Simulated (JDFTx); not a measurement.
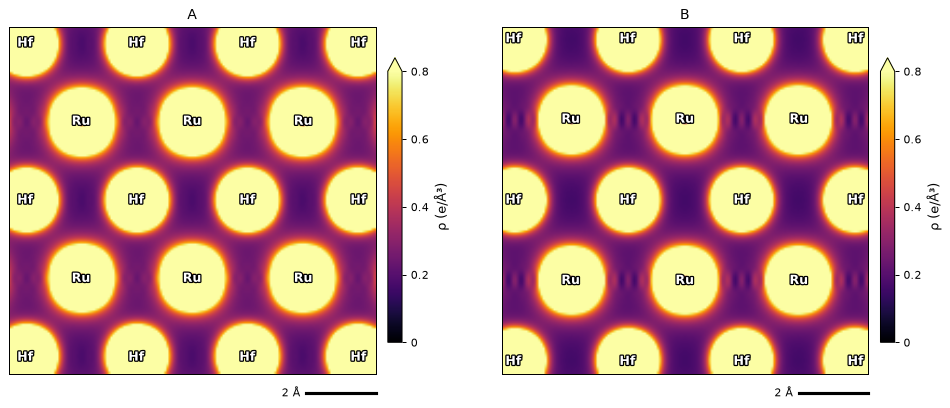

HfRu. The valence electron density of two cells that differ in size, on the (11̄0) plane of each (indices in the axes of the calculation cell), at one length scale and on one colour scale; one has 16.2 and the other 17.6 Å³ an atom.

Theory: Kohn-Sham DFT of a periodic cell, PBE, PseudoDojo-SR-PBE-0.5-standard (JDFTx).

The density is the valence pseudo-density of a pseudopotential calculation; it isn't the true density close to the nuclei.

**Which is the denser cell? Describe the effect of the change.**

Panel A is the smaller cell, by 8 % in volume. From the larger cell to the smaller, Hf–Ru goes from 2.84 to 2.76 Å, and the density at its midpoint from 0.29 to 0.33 e/Å³; the pressure goes from −4.8 to 12 GPa.

Cost: of two timed runs behind this (PBE equation of state; inputs of 2 atoms), the shorter took 65 s of wall time and the longer 80 s, on one thread of Intel Xeon Platinum 8488C (Sapphire Rapids). The hosts were shared with other jobs.
